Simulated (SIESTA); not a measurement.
System: HfS (space group P-6m2).

Computed with SIESTA 5.4.2: DFT in numerical atomic orbitals with pseudopotentials, no spin polarisation; energies at scaled volumes of the given cell, shape and fractions fixed, counted from the fit's minimum, third-order Birch-Murnaghan fit. All runs: no spin polarisation.

```csv
setting,value
k mesh,9×9×8
occupations,Fermi–Dirac
smearing width,0.05 eV
potentials,"PseudoDojo 0.4 standard, converted to PSML, two zetas on semicore shells"
```

Predict the pressure against volume, with one curve for each functional. The cases: PBEsol; LDA.

The fitted equilibrium volumes, smallest first, are LDA 16.318, PBEsol 16.743 Å³/atom. The fitted bulk moduli, smallest first, are PBEsol 171.7, LDA 184.1 GPa. For PBEsol, the pressure falls from 8.71 GPa at volume 16.00 Å³/atom to −10.79 GPa at 18.04 Å³/atom, and changes sign near 16.75 Å³/atom. For LDA, the pressure falls from 3.84 GPa at volume 16.00 Å³/atom to −14.68 GPa at 18.04 Å³/atom, and changes sign near 16.32 Å³/atom.

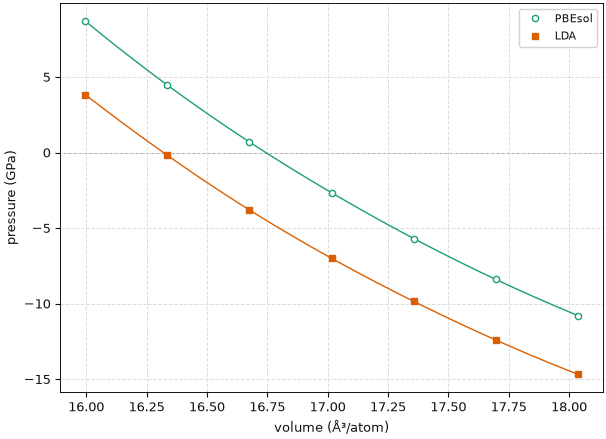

Caveats: mulliken charges of long orbitals; short basis over semicore shells; the atomic fractions, and in a volume scan the shape, are frozen while scaling, which makes layered, chain and framework solids too stiff.

Wall times with 2 atoms in the input: PBEsol single point (7 runs), 50 to 54 s each; LDA single point (7 runs), 52 to 57 s each; PBEsol equation of state, 6 min; LDA equation of state, 6.3 min. They ran on one thread of Arm Neoverse V1. Each time covers all that its run computed. The hosts were shared, so the times are rough.
